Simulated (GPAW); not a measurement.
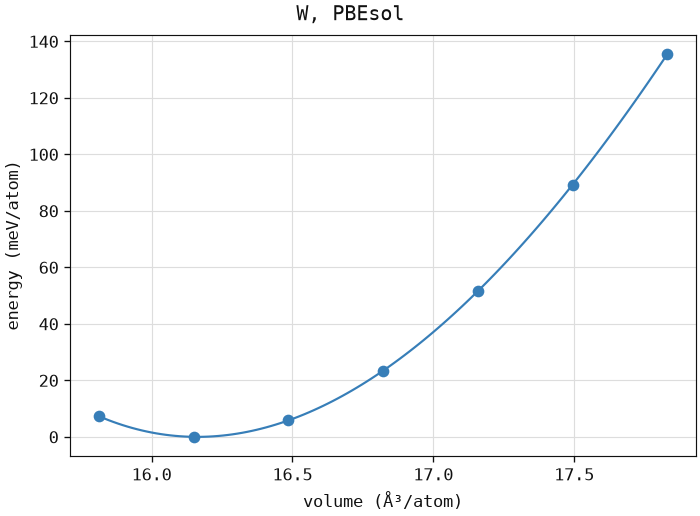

The picture above shows the energy against volume for W, space group Pbcm (No. 57).

Structure:
```yaml
crystal:
  lattice:
    - [2.80966, 0.00000, 0.00000]
    - [0.00000, 4.86387, 0.00000]
    - [0.00000, 0.00000, 4.92370]
  atoms:
    - { symbol: W, position: [0.79317, 0.93684, 0.75000] }
    - { symbol: W, position: [0.20683, 0.43684, 0.75000] }
    - { symbol: W, position: [0.20683, 0.06316, 0.25000] }
    - { symbol: W, position: [0.79317, 0.56316, 0.25000] }
```

How it was computed, with GPAW 26.7.0: PAW DFT in plane waves, on a grid or in atomic orbitals, no spin polarisation; energies at scaled volumes of the given cell, shape and fractions fixed, counted from the fit's minimum, third-order Birch-Murnaghan fit. Level: PBEsol.

k mesh 9×6×6; occupations Fermi–Dirac; smearing width 0.05 eV; potentials PAW data sets made by gpaw setup for the functional; wave cutoff 600 eV; program settings basis pw.

From this curve and the settings, what does the calculation give for the pressure at the same points?

The pressure falls from 6.80 GPa at volume 15.81 Å³/atom to −23.93 GPa at 17.83 Å³/atom, and changes sign near 16.16 Å³/atom.

```csv
volume (Å³/atom),pressure (GPa)
15.81,6.80
16.15,0.22
16.49,-5.69
16.82,-11.02
17.16,-15.79
17.49,-20.08
17.83,-23.93
```

Keep in mind: the atomic fractions, and in a volume scan the shape, are frozen while scaling, which makes layered, chain and framework solids too stiff.

Time and hardware: the PBEsol equation of state behind this (4 atoms in its input) took 9.3 min (wall time) on 4 MPI ranks of Arm Neoverse V1. The host was shared, so the time is rough.
